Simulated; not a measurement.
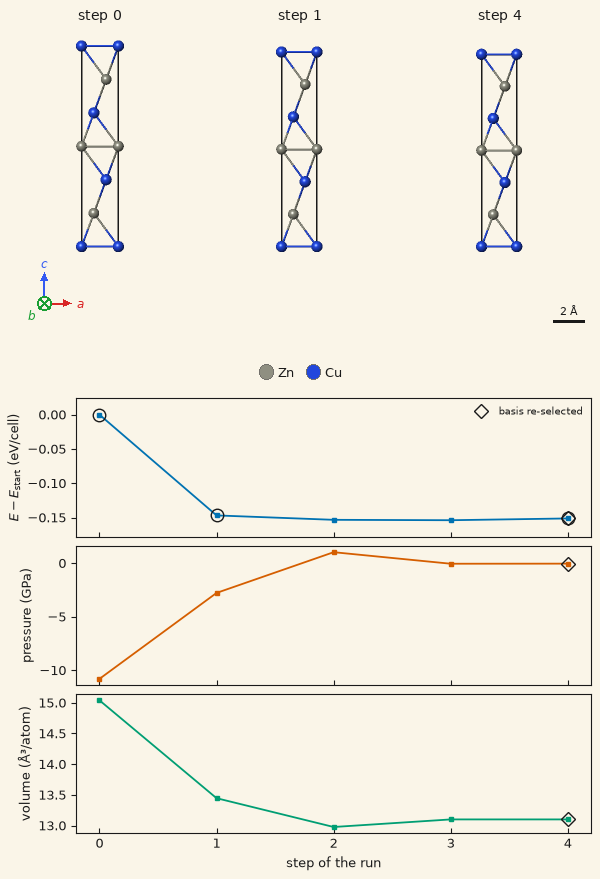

Frames of a relaxation of solid ZnCu (a generated structure, set up in R-3m) (coarse preliminary run), marked on the history of the run. The picture is a ball-and-stick view of the conventional cell (3 times the calculation's cell), seen along the b axis. Lengths and directions refer to the drawn axes.

Case: Ag → Cu, Cd → Zn on all its sites, cell and atoms relaxed.

All numbers below come from DFT PBE, scalar-relativistic, plane waves, PAW.

The input:
```yaml
crystal:
  lattice:
    - [1.4030535234, 0.8100533294, 4.4111230467]
    - [-1.4030535234, 0.8100533294, 4.4111230467]
    - [0.0, -1.6201066589, 4.4111230467]
  atoms:
    - { symbol: Zn, position: [0.5, 0.5, 0.5] }
    - { symbol: Cu, position: [0.0, 0.0, 0.0] }
basis:
  ecutwfc: 420
kpoints:
  mp_grid: { grid: [9, 9, 9] }
hamiltonian:
  xc: pbe
scf:
  occupations: { method: gaussian, width: 0.1 }
output:
  forces: true
  stress: true
  eigenvalues: true
relax:
  adjacent_minimum: "off"
  f_tol: 0.05
  max_steps: 60
  cell: { stress_tol: 0.5 }
```

Run as
```bash
dft run input.yaml --threads 1 --pin off --max-ram 1331MiB --backend cpu --events-out ev --progress --plain --runs-dir out
```

**Describe the path.**

No atom moves by more than 0.005 Å relative to the cell. The drawn cell changes as follows: a = b 2.806 → 2.675 Å (−4.7 %), c 13.233 → 12.686 Å (−4.1 %); the volume changes by −12.9 %. Among the contacts that change: Cu2–Cu2 2.806 → 2.675 Å, Zn1–Zn1 2.806 → 2.675 Å, Zn1–Cu2 2.737 → 2.618 Å. The space group stays R-3m (No. 166). The energy falls by 0.151 eV per cell of the calculation in 3 accepted moves (4 points after the start). All forces vanish by symmetry, so only the cell relaxes. The pressure goes from −10.80 to −0.05 GPa. At 1 point the geometry stayed and the basis and grid were re-selected for the new cell (energy shift of 2.6 meV per cell of the calculation at most each time). The run took roughly 10 core-seconds on a shared host. Energy changes below include the shifts from bases selected anew. From step 0 to 1: volume −10.6 %, energy −0.147 eV per cell of the calculation. From step 1 to 4: volume −2.6 %, energy −4.4 meV per cell of the calculation.
